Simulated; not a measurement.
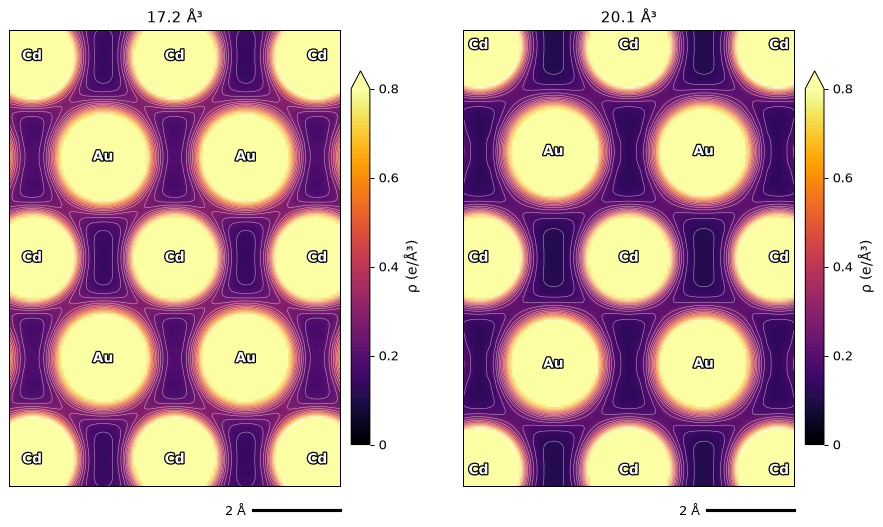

CdAu. The valence charge density (pseudo) of cells scaled evenly to different volumes (given per atom above each panel), on the (110) plane of each (indices in the axes of the cell below), at one length scale and on one colour scale.

Computed without spin polarisation.

Level of theory: DFT PBEsol, scalar-relativistic, plane waves, PAW.

The largest cell:

```
Cd Au
1.0
     3.42452    0.00000    0.00000
     0.00000    3.42452    0.00000
     0.00000    0.00000    3.42452
Cd Au
1 1
Direct
  0.50000 0.50000 0.50000
  0.00000 0.00000 0.00000
```

| volume (Å³/atom) | Cd–Au contact in the plane (Å) | ρ at its midpoint (e/Å³) | pressure (GPa) | 
| --- | --- | --- | --- |
| 17.16 | 2.814 | 0.289 | 8.6 | 
| 18.25 | 2.873 | ? | ? | 
| 20.08 | 2.966 | 0.220 | −8.4 | 

Question: Estimate the missing row, and compare with the calculation.

Answer: Over the known rows ln ρ falls by 1.79 per Å of Cd–Au distance (the line through the two), which gives 0.260 e/Å³ at 2.873 Å; the calculation gives 0.260 e/Å³. For the pressure, a straight line in volume between the neighbouring rows gives 2.3 GPa; the calculation gives 0.0, lower because pressure rises ever faster on compression.

Run times: 3 timed runs behind this (PBEsol single point; inputs of 2 atoms) took 4 to 23 s of wall time each, on one thread of Arm Neoverse V1 or Arm Neoverse V2. Launch command: `dft run input.yaml --threads 1 --pin off --max-ram 2560MiB --backend cpu --events-out ev --progress --plain --runs-dir out`. The hosts were shared, so the times are rough. The program was a development build.
